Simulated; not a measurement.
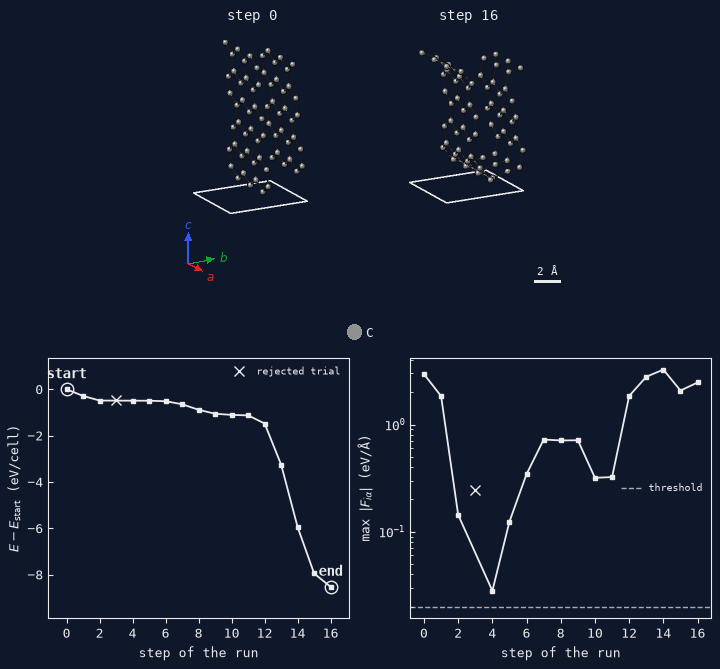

First and last geometry of a relaxation of a slab of composition C (cut from the R-3m phase), with the history of the run. Style: ball-and-stick. Shown: the 3 × 1 repeat of the cell, outlined in the plane, without the vacuum (origin shifted), slightly off an axis.

Case: (0 2 1) slab, atoms relaxed. The slab is the (0 2 1) face of C.

Method: DFT PBEsol, scalar-relativistic, plane waves, PAW. (plane-wave cutoff 420 eV; k-point mesh 14 × 5 × 1; occupations gaussian; smearing width 0.05 eV; no spin polarisation; dipole correction; atoms relaxed in a fixed cell; force threshold 0.02 eV/Å; at most 60 steps)

Q: What do the curves and the structures tell?

A: The run was cut off at its time limit before the relaxation converged, so the last structure is only a point on the way. After 15 accepted moves (16 points after the start) the energy has fallen by 8.525 eV per cell of the calculation. Largest force component: 3 eV/Å at the start, 2.5 eV/Å at the end. The line search rejected the trial step at point 3 of the run, counted from 0. The largest moves relative to the structure's centre, 1.78 Å, are those of C atoms. The cell doesn't change. Among the contacts that change: C–C 3.868 → 1.375 Å, C–C 1.420 → 1.441 Å, C–C 1.420 → 1.415 Å. New near contacts form, among them: C–C (3.87 → 1.38 Å), C–C (3.87 → 1.39 Å). Among the angles between lasting bonds that change: C–C–C 120.0° → 114.7°, C–C–C 120.0° → 116.5°, C–C–C 120.0° → 117.3°.

Time and hardware: the PBEsol relaxation behind this (22 atoms in its input) was stopped at its time limit after 26 min of wall time on 2 threads of Arm Neoverse V2, with a peak memory of 1.2 GiB. Launch command: `dft run input.yaml --threads 2 --pin off --max-ram 5120MiB --backend cpu --events-out ev --progress --plain --runs-dir out`. The host was shared with other jobs. The program was a development build.
